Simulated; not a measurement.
Start from this file.

```
CELL_PARAMETERS angstrom
6.44241 0.00000 0.00000
0.00000 6.44241 0.00000
0.00000 0.00000 6.44241
ATOMIC_POSITIONS crystal
Si 0.37500 0.50000 0.75000
Si 0.75000 0.37500 0.50000
Si 0.12500 0.50000 0.25000
Si 0.25000 0.12500 0.50000
Si 0.50000 0.75000 0.37500
Si 0.50000 0.25000 0.12500
N 0.28122 0.28122 0.28122
N 0.03122 0.96878 0.46878
N 0.21878 0.71878 0.78122
N 0.46878 0.03122 0.96878
N 0.78122 0.21878 0.71878
N 0.03122 0.03122 0.03122
N 0.71878 0.78122 0.21878
N 0.96878 0.46878 0.03122
Si 0.87500 0.00000 0.25000
Si 0.25000 0.87500 0.00000
Si 0.62500 0.00000 0.75000
Si 0.75000 0.62500 0.00000
Si 0.00000 0.25000 0.87500
Si 0.00000 0.75000 0.62500
N 0.78122 0.78122 0.78122
N 0.53122 0.46878 0.96878
N 0.71878 0.21878 0.28122
N 0.96878 0.53122 0.46878
N 0.28122 0.71878 0.21878
N 0.53122 0.53122 0.53122
N 0.21878 0.28122 0.71878
N 0.46878 0.96878 0.53122
```

### Before looking at a picture, describe the arrangement of atoms.

The solid is Si$_{3}$N$_{4}$. The lattice is body-centred cubic and the space group I-43d (No. 220). The cell comprises 4 formula units: 12 Si, 16 N. Each Si atom is coordinated by four N in a tetrahedral arrangement at 1.74 Å. N bonds to three Si in a trigonal planar arrangement at 1.74 Å. The bonds build a three-dimensional framework.

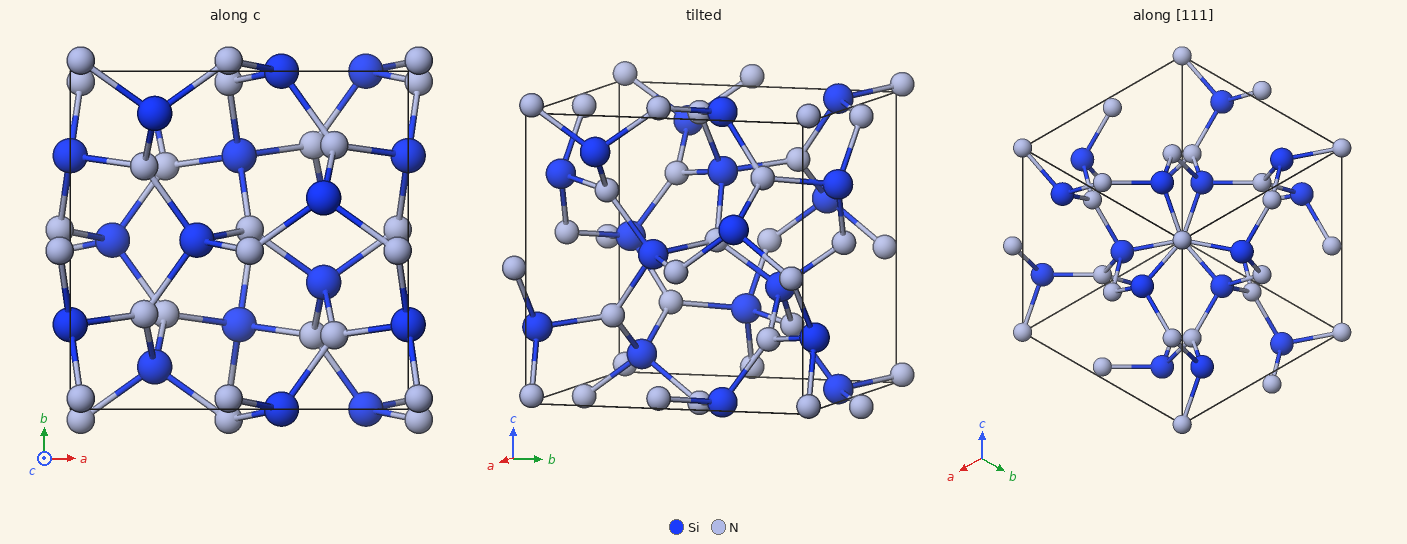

Structure drawing (ball-and-stick), viewed along the c axis, slightly off an axis and along [111]. Lines trace the edges of the conventional unit cell.

The initial geometry was a structure as deposited in the Crystallography Open Database. Relaxation method: DFT r2SCAN, scalar-relativistic, plane waves, PAW.

Timing: the r2SCAN cell relaxation behind this (14 atoms in its input) needed 40 s of wall time on 4 threads of Intel Xeon at 2.5 GHz (Skylake/Cascade Lake), with a peak memory of 0.82 GiB. The command was `dft run input.yaml --threads 4 --pin off --max-ram 10240MiB --backend cpu --events-out ev --progress --plain --runs-dir out`. The host was shared, and the program was a development build.
